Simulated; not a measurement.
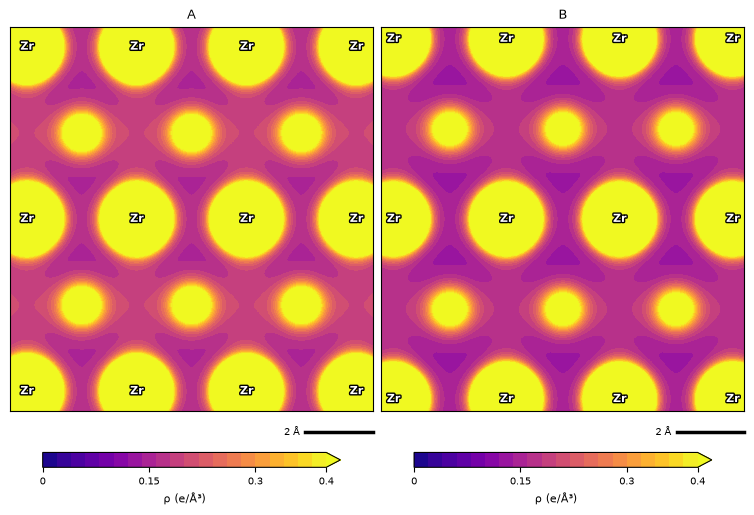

Zr. The valence charge density (pseudo) of two cells that differ in size and shape, on the (100) plane of each (indices in the axes of the calculation cell), at one length scale and on one colour scale: B has 25.4 Å³ an atom and A 22.9.

Space group P6₃/mmc.

Method: DFT PBEsol, scalar-relativistic, plane waves, PAW.

What does the compression do to the bonding and the properties?

Answer. From the larger cell to the smaller, one Zr–Zr contact goes from 3.33 to 3.23 Å, and the density at its midpoint from 0.15 to 0.17 e/Å³; the pressure goes from −10 to −1.8 GPa.

Cost: two timed runs behind this (PBEsol single point; inputs of 2 atoms) took 11 s of wall time each, on one thread of Arm Neoverse V1. The hosts were shared, and the program was a development build.
